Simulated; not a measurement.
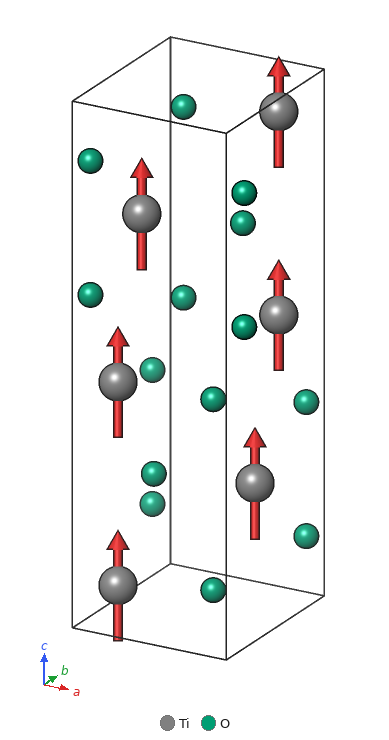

Spheres-only representation of a periodic structure, projected slightly off an axis. The outline marks the cell (the run's own, in a reduced setting). Arrows are the site magnetic moments above 0.25 μB (those induced on non-metal atoms are left out); longer means larger, and red and blue are up and down (without spin-orbit coupling the axis itself is arbitrary).

This is the state reached for Ti$_{3}$O$_{5}$. Computational set-up: unnamed code, DFT PBE, scalar-relativistic, plane waves, PAW, a cutoff energy of 420 eV, k-points about 0.18 Å⁻¹ apart, Gaussian smearing of 0.1 eV, collinear spins.

What order do the moments form, and how large are they?

Answer. Ferromagnetic (within this cell). Site moments: 6 Ti +0.4 to +0.5 μB. The net spin moment of the whole cell is 3.9 μB, including what lies between the atoms and on sites without an arrow.

Source of the structure: a structure as deposited in the Crystallography Open Database. The final geometry of a relaxation with DFT PBE, scalar-relativistic, plane waves, PAW is shown.

Time and hardware: the PBE cell relaxation behind this (16 atoms in its input) took 5.7 min of wall time on 4 threads of Arm Neoverse V1, with a peak memory of 2.2 GiB. The host was shared, so the time is rough. The program was a development build.
